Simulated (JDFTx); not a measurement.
# Energy of CsAu along an even scaling of the cell

System: CsAu (2 atoms in the cell).
Method: Kohn-Sham DFT of a periodic cell, PBE, PseudoDojo-SR-PBE-0.5-standard, no spin polarisation (JDFTx 1.7.0 (patched build)).

The 7 runs differ only in the geometry, by an even scaling of the cell at fixed fractional positions. The structure derives from an entry of the Crystallography Open Database.

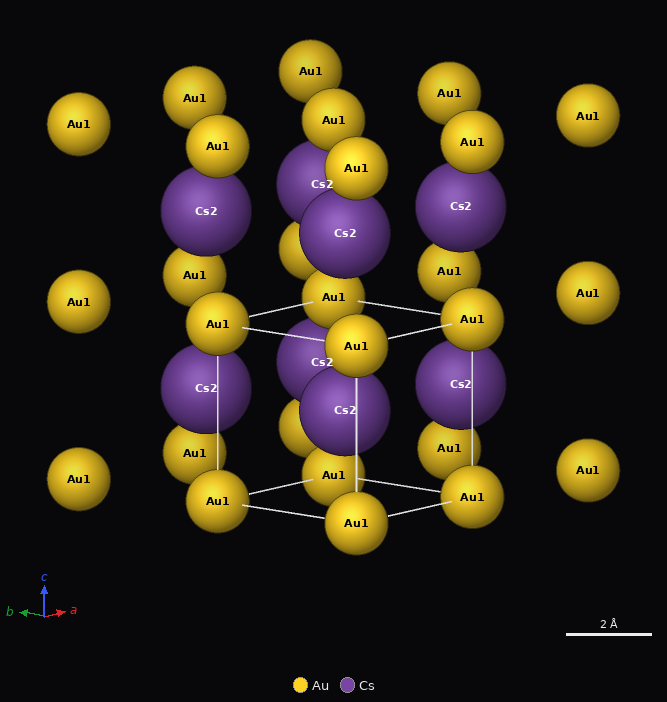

Figure 1. The structure of run 4 (spheres-only view of the cell of the calculation, repeated 2 × 2 × 2, seen at an oblique angle; atoms are numbered from 1 in the order of the input).

## Input of run 4
```
lattice \
    8.0464538387     0.0000000000     0.0000000000 \
    0.0000000000     8.0464538387     0.0000000000 \
    0.0000000000     0.0000000000     8.0464538387
coords-type Lattice
ion Au     0.0000000000     0.0000000000     0.0000000000 1
ion Cs     0.5000000000     0.5000000000     0.5000000000 1

ion-species pseudo/Au.upf
ion-species pseudo/Cs.upf
elec-cutoff 38 304
elec-ex-corr gga-PBE
kpoint-folding 6 6 6
elec-smearing Fermi 0.0018374661
elec-n-bands 21
electronic-SCF nIterations 100 energyDiffThreshold 1e-09
electronic-minimize nIterations 30 energyDiffThreshold 1e-7
forces-output-coords Cartesian

dump-name run.$VAR
dump End Ecomponents EigStats BandEigs Kpoints Forces Stress
```

Command:
```bash
jdftx -c 1 -i CsAu.in -o CsAu.out
```

Run 3 differs from it as follows:
```diff
-    8.0464538387     0.0000000000     0.0000000000 \
-    0.0000000000     8.0464538387     0.0000000000 \
-    0.0000000000     0.0000000000     8.0464538387
+    7.9924491655     0.0000000000     0.0000000000 \
+    0.0000000000     7.9924491655     0.0000000000 \
+    0.0000000000     0.0000000000     7.9924491655
```

## Results, with one run withheld

| run | volume per atom (Å³) | free energy per atom, from the lowest run given (meV) | pressure (GPa) | gap on the mesh (eV) |
| --- | --- | --- | --- | --- |
| 1 | 36.284 | 28.86 | 1.99 | 0.89 |
| 2 | 37.056 | 20.19 | 1.60 | 0.92 |
| 3 | 37.828 | ? | ? | ? |
| 4 | 38.600 | 8.01 | 0.94 | 0.98 |
| 5 | 39.372 | 4.12 | 0.67 | 1.01 |
| 6 | 40.144 | 1.49 | 0.42 | 1.04 |
| 7 | 40.916 | 0.00 | 0.19 | 1.06 |

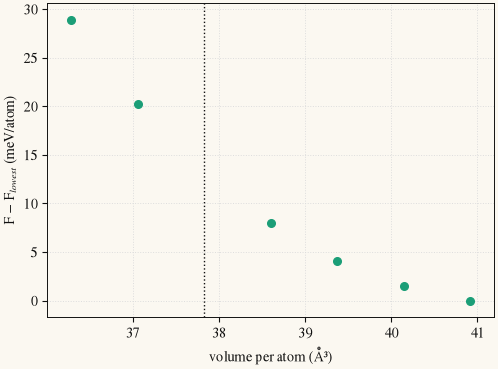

Figure 2. Free energy per atom of the runs given; the dotted line marks run 3.

Estimate the energy of run 3 from the others.

A cubic polynomial in V^(−2/3) (the Birch–Murnaghan form), fitted to the 6 runs given, misses them by under 0.01 meV per atom. With x = V^(−2/3) − 0.08745 Å⁻², it reads F = 7.6048 + 3816.3 x + 4.616e+05 x² + 2.7997e+06 x³ (meV per atom). At run 3 it gives 13.31 meV per atom, and the run itself gives 13.31. The slope of the fit gives a pressure −dF/dV of 1.26 GPa there, and the run prints 1.26 GPa. The fit has no minimum inside this range. The gap on the mesh goes, without turning, from 0.89 eV in run 1 to 1.06 eV in run 7; run 3 has 0.95 eV. These are gaps of this functional on this mesh, which can miss the band edges; they aren't the measured gap.

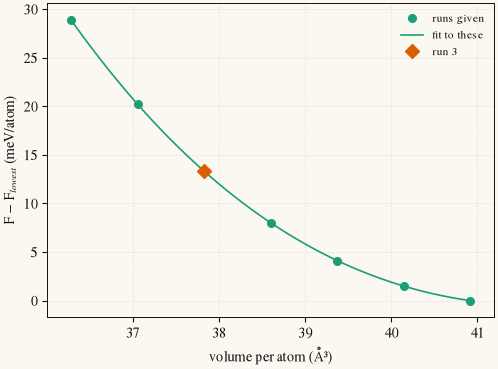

Figure 3. The fit and the withheld run.

## Some lines of the output (run 3)
```
[...]
unit cell volume = 510.552
     Etot =     -158.3600722161623651
        F =     -158.3600722623554873
	HOMO-LUMO gap: +0.034923
	Optical gap  : +0.056178 at state 19 ( [ +0.500000 +0.500000 +0.500000 ] spin 0 )
```

Notes on the run: WARNING: large normalization error in atomic orbital 2s (integral: 0.961980). Spin–orbit coupling is left out, which matters for Au.

Cost: 7 timed runs behind this (PBE equation of state; inputs of 2 atoms) took 3.4 to 3.6 min of wall time each (median 3.4 min), on one thread of Arm Neoverse V1. The hosts were shared with other jobs, which can slow a run.
